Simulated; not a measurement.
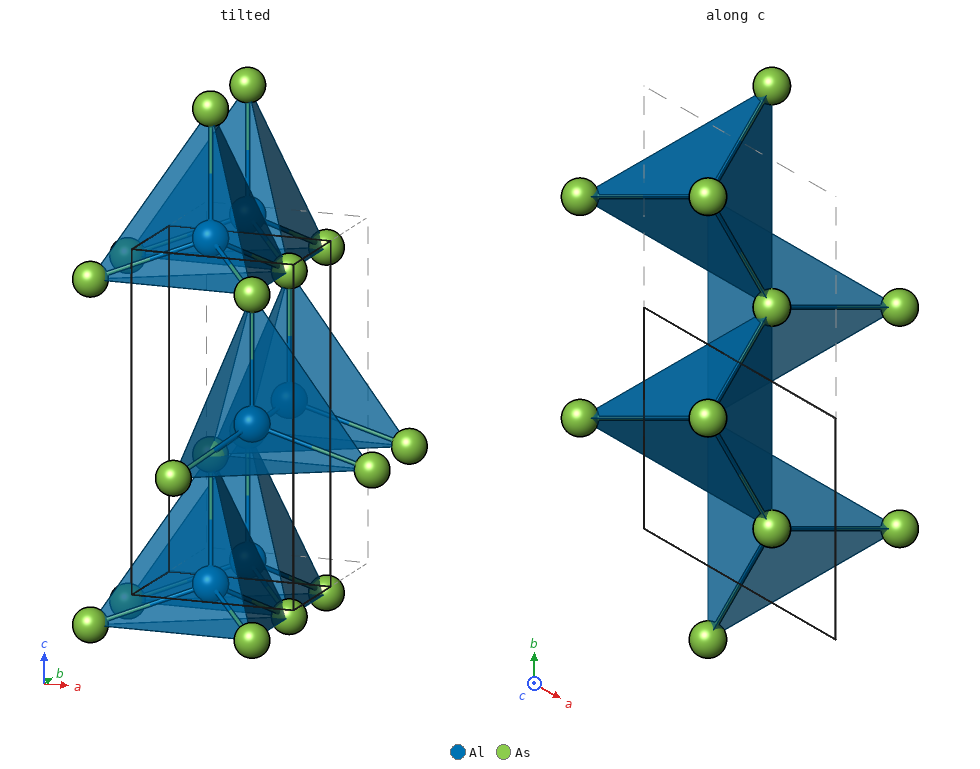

The figure gives a polyhedral picture of the atoms, viewed slightly off an axis and along the c axis. The solid frame is a single conventional unit cell within a 1×2×1 block. A few atoms beyond the faces are included. Cell: a = 3.894 Å, b = 3.894 Å, c = 6.410 Å, α = 90.00°, β = 90.00°, γ = 120.00°.

In words:

The stoichiometry is AlAs. Space group P6_3mc (No. 186), lattice primitive hexagonal. It belongs to the family called wurtzite. Counting shared atoms by their share gives 2 Al, 2 As, or 4 atoms. The polyhedra are AlAs4 tetrahedra; they share corners. The neighbours of Al are four As in a tetrahedral arrangement at about 2.4 Å. Each As atom has four Al in a tetrahedral arrangement at about 2.4 Å around it. The bonds build a three-dimensional framework.

It goes back to a structure listed in the Materials Project. The cell was then strained or its atoms displaced on purpose. The atoms were relaxed in a fixed cell with the program, DFT PBEsol, scalar-relativistic, plane waves, PAW.

At this level of theory the cell isn't at rest (compressed, at 7 GPa), so its distances can differ from those at equilibrium, the more so the softer the solid.

Cost: the PBEsol elastic-constant run behind this (4 atoms in its input) took 12 min (wall time) on one thread of Arm Neoverse V1, with a peak memory of 0.66 GiB. Command: `dft run input.yaml --threads 1 --pin off --max-ram 3072MiB --backend cpu --events-out ev --progress --plain --runs-dir out`. The host was shared with other jobs. The program was a development build.
